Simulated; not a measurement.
System: PRu.

```xyz
8
Lattice="5.5334 0.0000 0.0000 0.0000 3.1849 0.0000 0.0000 0.0000 6.1313" Properties=species:S:1:pos:R:3 pbc="T T T"
P     3.8164    0.7962    0.4038
P     1.7170    2.3887    5.7275
P     1.0497    0.7962    2.6618
P     4.4837    2.3887    3.4694
Ru    2.6896    0.7962    4.3355
Ru    2.8438    2.3887    1.7957
Ru    5.4563    0.7962    4.8614
Ru    0.0771    2.3887    1.2699
```

Space group Pnma; a structure from a database of computed crystals, not necessarily the ambient phase; computed without spin polarisation.

Computed with DFT PBEsol, plane waves, PAW.

> Predict the valence pseudo-density between the atoms.

P–Ru (2.34 Å): ρ is about 0.64 e/Å³ halfway.

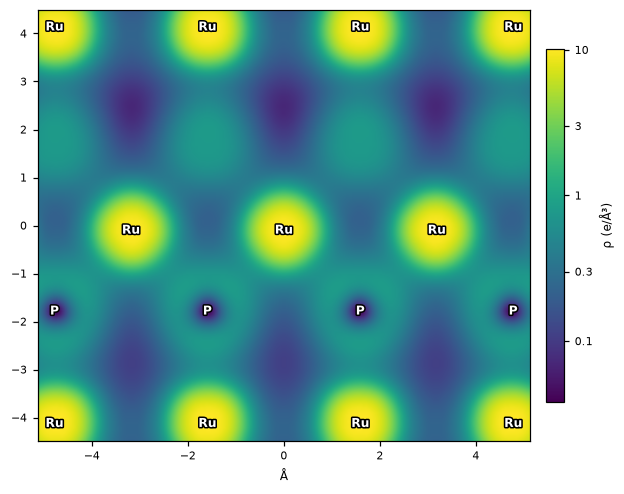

Computed valence pseudo-density on the (101̄) plane of the conventional cell. Atoms just off the plane (P, 0.6 Å away) can leave unmarked features too.

Run time: the run behind this (8 atoms in its input) needed 14 s of wall time on one thread of Arm Neoverse V2. The host was shared, and the program was a development build.
